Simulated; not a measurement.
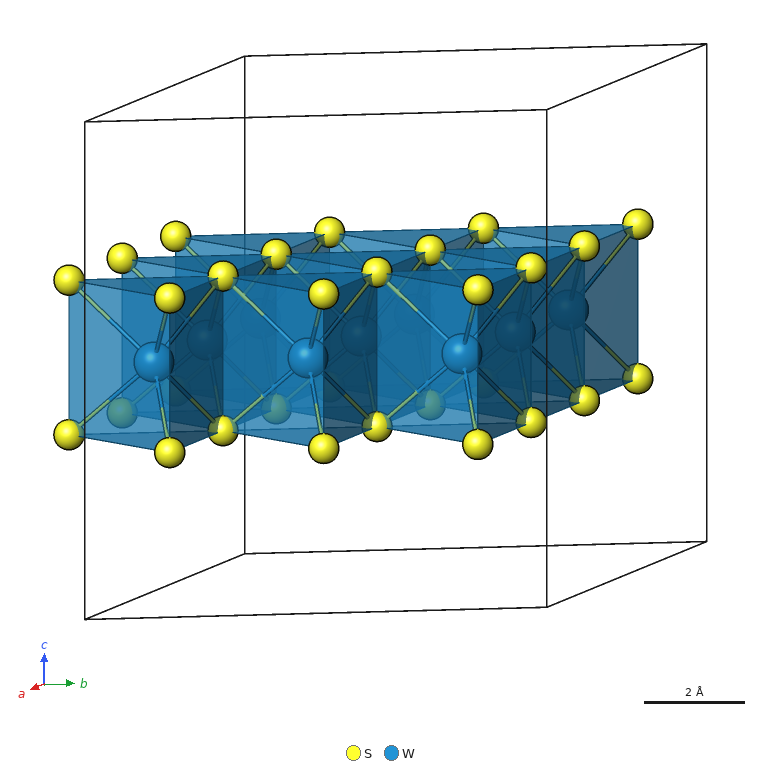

The input geometry (polyhedral view of the cell of the calculation, with the vacuum cut short, seen slightly off an axis; polyhedra are completed across the faces of the cell). An atom can appear more than once, as a periodic image.

Run report: WS₂, single-point calculation (part 1 of 2)

The run: single-point calculation of WS₂ (slab, 27 atoms in the cell). Method and program: DFT PBE+D3(BJ), scalar-relativistic, plane waves, PAW, no spin polarisation.

The structure derives from an entry of the Crystallography Open Database. It belongs to a series of runs on one base structure; here: the slab at its places in the relaxed adsorbed structure. Figures and captions count atoms from 1; the log counts them from 0 in places.

**Output**
```
Engine: dft, aarch64-unknown-linux-gnu
Pseudopotentials: kind: paw
Pseudopotential: S, paw, valence charge 6, recommended cutoff 420 eV (normal), S.paw
Pseudopotential: W, paw, valence charge 14, recommended cutoff 420 eV (normal), W.paw
Functional definition: PBE
  parameter kappa = 0.804
  parameter beta = 0.06672455060314922
  exchange = pbe_x(kappa = kappa, mu = beta*pi^2/3)
  correlation = pbe_c(beta = beta)
Crystal: 27 atoms, lattice volume = 1764.530 Å³
Basis set: ecut = 420 eV, 34503 PW (Γ), exchange–correlation on 128×128×320 points (8 copies of the dense FFT grid, shifted against one another)
Bands: 144, of which v1, the nominal top of the filled ones, is band 117 counted from 1 (116 counted from 0)
Symmetry: 1 space group operations
Space group: P1 (ITA 1), of the structure as read, at distance tolerance 1.2e-4 Å
k-points: 4
Non-local potential: S, projectors of the file, l = 0: 2, l = 1: 2, l = 2: 2
Non-local potential: W, projectors of the file, l = 0: 3, l = 1: 2, l = 2: 2, l = 3: 1
PAW form: soft (Blöchl's): semilocal exchange-correlation on the pseudo side does not see the compensation charge
PAW one-centre angular grid: S, 110 points (default); XC on 64 Gauss nodes
PAW one-centre angular grid: W, 590 points (default); XC on 64 Gauss nodes
Initial density: superposition of atomic densities (neutral atoms: chi_scale 0, normalization atom), corrected by the library's trained network
Initial wavefunctions: pseudopotential atomic-orbital guess
Functional: x = pbe(κ = 0.804, μ = 0.2195149727645171), c = pbe(β = 0.06672455060314922)
SCF iter   1: F=—  HF=-109731.163773 eV  |F-HF|=—  |Δ(HF+E_count)|=         —  Δρ=3.10e-3  dr2=2.21e-1  ethr=1.77e-3  p=0.000 e·Å  D=3.56e-5 V/Å  ΔV_dip=-0.00 eV  dr2_dipole=3.73e-7  V_vac-E_F(+/−)=5.03/5.03 eV  ⟨swp⟩=9.5  Hψ=2903  notcnv=0
efield: sawtooth ramp at fractional position 0.9017 (placed from the atoms, in the widest stretch of the axis that holds none; the zero of the levels goes with the place), width 0.0400; the density the first Hamiltonian is built on has a dipole p = 0.000 e·Å; the dipole correction subtracts the counter field D = 3.56e-5 V/Å, which shifts the + side's vacuum level by -0.00 eV against the − side's; the planar-averaged density in the ramp window peaks in size at 1.4e-5 e/Å³
preconditioner: auto → Resta (q_TF=auto, 1.948 Å⁻¹)  ε∞=2.8  [insulator: Δε(μ)=1.931 eV  Ē_g=8.335 eV  σ=0.050 eV  W_gap=1.00  n_scr=212 (ndim 8)  ℏωp=11.3 eV  f_vac=0.698  D(μ)=0.00/eV (n_scr^D=0)  ε∞_Penn≈2.8  vacuum switching on, ρ_ref=5.0e-3 e/Å³]
SCF iter   2: F=—  HF=-109731.193168 eV  |F-HF|=—  |Δ(HF+E_count)|=   2.94e-2  Δρ=1.88e-3  dr2=8.61e-2  ethr=9.45e-5  p=-0.000 e·Å  D=-1.97e-5 V/Å  ΔV_dip=0.00 eV  dr2_dipole=4.02e-7  V_vac-E_F(+/−)=4.79/4.79 eV  ⟨swp⟩=3.2  Hψ=1063  notcnv=0  defer=88
SCF iter   3: F=—  HF=-109731.193427 eV  |F-HF|=—  |Δ(HF+E_count)|=   2.59e-4  Δρ=1.08e-3  dr2=9.89e-3  ethr=3.68e-5  p=0.000 e·Å  D=1.23e-5 V/Å  ΔV_dip=-0.00 eV  dr2_dipole=1.34e-7  V_vac-E_F(+/−)=4.83/4.83 eV  ⟨swp⟩=2.0  Hψ=771  notcnv=0  defer=88
SCF iter   4: F=—  HF=-109731.207681 eV  |F-HF|=—  |Δ(HF+E_count)|=   1.43e-2  Δρ=1.84e-4  dr2=4.09e-4  ethr=4.22e-6  p=-0.001 e·Å  D=-5.51e-5 V/Å  ΔV_dip=0.00 eV  dr2_dipole=1.29e-6  V_vac-E_F(+/−)=4.74/4.74 eV  ⟨swp⟩=2.0  Hψ=794  notcnv=0  defer=88
SCF iter   5: F=—  HF=-109731.208110 eV  |F-HF|=—  |Δ(HF+E_count)|=   4.29e-4  Δρ=6.01e-5  dr2=2.59e-4  ethr=1.75e-7  p=0.002 e·Å  D=1.55e-4 V/Å  ΔV_dip=-0.00 eV  dr2_dipole=2.08e-5  V_vac-E_F(+/−)=4.72/4.72 eV  ⟨swp⟩=3.2  Hψ=1076  notcnv=0  defer=88
SCF iter   6: F=—  HF=-109731.208084 eV  |F-HF|=—  |Δ(HF+E_count)|=   2.63e-5  Δρ=2.73e-5  dr2=4.15e-5  ethr=1.11e-7  p=-0.001 e·Å  D=-5.46e-5 V/Å  ΔV_dip=0.00 eV  dr2_dipole=1.11e-6  V_vac-E_F(+/−)=4.72/4.72 eV  ⟨swp⟩=2.0  Hψ=703  notcnv=0  defer=88
SCF iter   7: F=—  HF=-109731.208178 eV  |F-HF|=—  |Δ(HF+E_count)|=   9.40e-5  Δρ=7.31e-6  dr2=1.57e-6  ethr=1.77e-8  p=-0.000 e·Å  D=-1.66e-5 V/Å  ΔV_dip=0.00 eV  dr2_dipole=7.88e-10  V_vac-E_F(+/−)=4.72/4.72 eV  ⟨swp⟩=2.0  Hψ=739  notcnv=0  defer=88
SCF iter   8: F=—  HF=-109731.208178 eV  |F-HF|=—  |Δ(HF+E_count)|=   2.42e-7  Δρ=5.78e-6  dr2=1.91e-6  ethr=6.70e-10  p=-0.000 e·Å  D=-1.81e-5 V/Å  ΔV_dip=0.00 eV  dr2_dipole=8.06e-9  V_vac-E_F(+/−)=4.72/4.72 eV  ⟨swp⟩=3.0  Hψ=1022  notcnv=0  defer=88
SCF iter   9: F=-109731.208178 eV  HF=-109731.208178 eV  |F-HF|=2.64e-8  |Δ(HF+E_count)|=   1.57e-7  Δρ=8.58e-7  dr2=2.70e-8  ethr=4.27e-11  p=-0.000 e·Å  D=-1.64e-5 V/Å  ΔV_dip=0.00 eV  dr2_dipole=1.10e-9  V_vac-E_F(+/−)=4.72/4.72 eV  ⟨swp⟩=14.5  Hψ=3419  notcnv=0
SCF 1 converged in 9 iterations: F = -109731.208178 eV  dr2 = 2.70e-8
  greatest PAW one-centre occupation: 1.000 electrons in one spin orbital (limit 2), on the W atom at site 12 (counted from 0), in its partial waves of l = 0
```

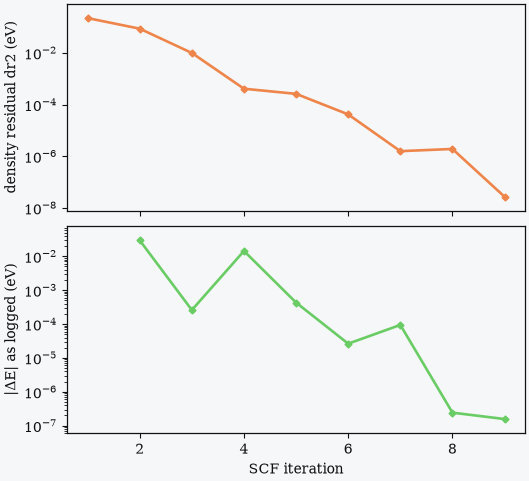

Convergence of the self-consistent field: density residual dr2 and size of the energy change against the SCF iteration. The residual falls almost steadily, with no more than small rises.

```
SCF converged after 9 iterations
Free energy (F): -109731.208178 eV
Harris-Foulkes:  -109731.208178 eV  (|F-HF|=2.64e-8)
Internal energy: -109731.208178 eV  (E = F + TS)
E sigma→0 (E₀):  -109731.208178 eV
Fermi energy:    -0.161408 eV
Dipole field:    D = -0.000001 V/Å  (p = -0.000013 e·Å, saw-weighted, corrected)
Work function:   Φ+ = 4.7156 eV   Φ− = 4.7156 eV
Levels:          The Fermi level and band energies are counted from a zero that moves with the ramp; work functions are not
--- Per-component energies (eV) ---
  E_band       = -4532.129048
  E_kinetic    = 5997.661836
  E_local      = -171374.585393  (includes V_loc(G=0)·N_el)
  E_nonlocal   = 515.671547
  E_hartree    = 82640.053880
  E_xc         = -4159.409550
  E_vxc        = -3735.059432  (∫ρ·V_xc dr)
  E_paw        = -87868.216642  (= ΣΔE_a)
  E_vpaw       = -1215.901623  (= ΣTr[D̂ρ^β])
  E_aug_tail   = -0.000566  (compensation charges beyond the density's cutoff)
  E_efield     = 0.000000  (sawtooth field / dipole correction)
  E_vefield    = -0.000000  (∫n·V_field dr)
  E_ewald      = 64526.001970
  E_disp       = -8.385260  (pairwise vdW)
  E_smearing   = -0.000000  (= −TS)
  E_closure    = -0.000000  (closes the sum)
  Σ components = -109731.208178   (vs F -109731.208178, Δ=0.00e0)
--- Forces (eV/Å), atoms counted from 1 ---
  atom   1  S      0.01628204    -0.00618476    -0.03182060
  atom   2  S      0.00038815     0.01210605    -0.02522958
  atom   3  S     -0.01853562    -0.00701839     0.02631530
  atom   4  S      0.00014708     0.00947229     0.01798727
  atom   5  S      0.01440019     0.01740268     0.00992968
  atom   6  S      0.01944860    -0.00717735     0.02716318
  atom   7  S     -0.01619521    -0.00682961    -0.03216978
  atom   8  S     -0.01476441     0.01642775     0.00848319
  atom   9  S      0.00013632    -0.02776297     0.00822271
  atom  10  W      0.00018946     0.01756484     0.06452109
  atom  11  W      0.01382160    -0.00344765     0.04835953
  atom  12  W      0.04392324     0.01318045    -0.09513121
  atom  13  W      0.00834829    -0.00138676    -0.00531490
  atom  14  W     -0.01329464    -0.00308227     0.04781838
  atom  15  W      0.00010029    -0.00130735    -0.00374396
  atom  16  W     -0.00850116    -0.00132355    -0.00556139
  atom  17  W     -0.00076049    -0.04018824    -0.05872408
  atom  18  W     -0.04388130     0.01210323    -0.09501987
  atom  19  S      0.00584972     0.00557691    -0.01908293
  atom  20  S      0.00014125     0.00015658    -0.01752983
  atom  21  S     -0.00961802    -0.00385362     0.01117708
  atom  22  S      0.00003218    -0.00415498    -0.00821062
  atom  23  S      0.01231501     0.01824004     0.04236371
  atom  24  S      0.00981868    -0.00384030     0.01087729
  atom  25  S     -0.00581527     0.00544869    -0.01938646
  atom  26  S     -0.01162548     0.01911375     0.04593705
  atom  27  S     -0.00235045    -0.02923597     0.04765638
  max |Σ_I F_I| component: 1.13e-4 eV/Å
--- Band table (eV) ---
  k-point 0: bands = ["-75.0534", "-75.0399", "-75.0399", "-75.0394", "-75.0390", "-75.0389", "-75.0382", "-75.0323", "-75.0318", "-39.4417", "-39.4415", "-39.4412", "-39.4409", "-39.4406", "-39.4404", "-39.4380", "-39.4379", "-39.4032", "-39.4029", "-39.3523", "-39.3021", "-39.3020", "-39.3020", "-39.3016", "-39.3015", "-39.3015", "-39.2765", "-39.2764", "-39.2334", "-39.2329", "-39.2328", "-39.2323", "-39.2323", "-39.2321", "-39.1685", "-39.1685", "-15.9647", "-14.4487", "-14.4468", "-14.4451", "-14.4441", "-14.4421", "-14.4419", "-14.3320", "-13.7771", "-13.7759", "-13.7749", "-13.7728", "-13.7727", "-13.7716", "-13.4372", "-13.4369", "-13.3701", "-13.3699", "-7.5562", "-6.9589", "-6.9588", "-6.9447", "-6.9446", "-6.9439", "-6.9424", "-6.9421", "-6.9421", "-6.5355", "-6.5312", "-5.6970", "-5.6960", "-5.6939", "-5.6918", "-5.6897", "-5.6889", "-5.6608", "-5.6582", "-5.6460", "-5.6450", "-5.6447", "-5.6438", "-5.6428", "-5.6421", "-5.0239", "-5.0238", "-4.4226", "-4.4189", "-4.1844", "-4.1835", "-4.1802", "-4.1798", "-4.1759", "-4.1751", "-3.9369", "-3.9368", "-3.5632", "-3.5623", "-3.3300", "-3.1072", "-3.1059", "-3.1054", "-3.1045", "-3.1042", "-3.1032", "-2.6910", "-2.6901", "-2.6712", "-2.6706", "-2.6693", "-2.6674", "-2.6671", "-2.6660", "-2.3754", "-2.3737", "-2.3726", "-2.3704", "-2.3700", "-2.3696", "-1.2694", "-1.1267", "-1.1248", "0.8024", "0.8030", "1.4487", "1.4504", "1.4511", "1.4536", "1.4545", "1.4548", "1.4932", "1.4940", "1.4953", "1.4979", "1.4983", "1.4992", "1.8174", "1.8178", "1.9475", "1.9476", "2.1590", "2.1606", "2.5351", "2.5406", "2.5426", "2.5443", "2.5467", "2.5469", "2.9472"]
```

Time and hardware: a run of the PBE+D3(BJ) single point behind this (27 atoms in its input) took 21 s of wall time on 4 threads of Intel Xeon Platinum 8259CL (Skylake/Cascade Lake), with a peak memory of 4.8 GiB. Launch command: `dft run input.yaml --threads 4 --pin off --max-ram 10240MiB --backend cpu --events-out ev --progress --plain --runs-dir out`. The host was shared, so the time is rough. The program was a development build.
